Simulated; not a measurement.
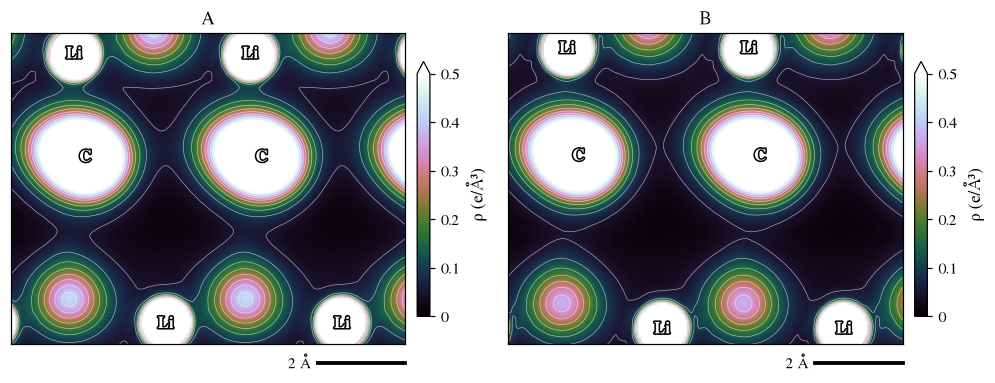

LiC. The valence electron density of two cells that differ in size and shape, on the (101) plane of each (indices in the axes of the calculation cell), at one length scale and on one colour scale; one has 11.8 and the other 12.9 Å³ an atom.

Computed with DFT PBE, scalar-relativistic, plane waves, PAW.

Core electrons are frozen (PAW), and the valence fields are smoothed inside the atomic spheres.

The larger cell:

```cif
data_structure
_symmetry_space_group_name_H-M 'P 1'
_symmetry_Int_Tables_number 1
_cell_length_a 4.1662
_cell_length_b 4.1662
_cell_length_c 4.1662
_cell_angle_alpha 125.933
_cell_angle_beta 107.669
_cell_angle_gamma 96.295
_cell_volume 51.76
loop_
_atom_site_label
_atom_site_type_symbol
_atom_site_fract_x
_atom_site_fract_y
_atom_site_fract_z
_atom_site_occupancy
Li1 Li 0.73687 0.23687 0.50000 1
Li2 Li 0.26313 0.76313 0.50000 1
C1 C 0.12822 0.00000 0.12822 1
C2 C 0.87178 0.00000 0.87178 1
```

The smaller cell: a = 4.041 Å, b = 4.041 Å, c = 4.041 Å, α = 126.65°, β = 106.60°, γ = 96.74°.

Question: Which is the denser cell? Describe the effect of the change.

Answer: Panel A is the smaller cell, by 9 % in volume. From the larger cell to the smaller, one Li–C contact goes from 2.47 to 2.38 Å, and the density at its midpoint from 0.17 to 0.2 e/Å³; the pressure goes from −3.2 to 0.0 GPa; the Kohn–Sham gap goes from 3.5 eV to 3.3 eV.

Wall times with 4 atoms in the input: PBE cell relaxation, 5.7 s on 2 threads of Arm Neoverse V2; PBE fixed-volume relaxation, 16 s on one thread (processor not recorded). Launch command of the longer: `dft run input.yaml --threads 1 --pin off --max-ram 2560MiB --backend cpu --events-out ev --progress --plain --runs-dir out`. The times give a sense of scale, and aren't a controlled comparison. Some hosts were shared, and the program was a development build.
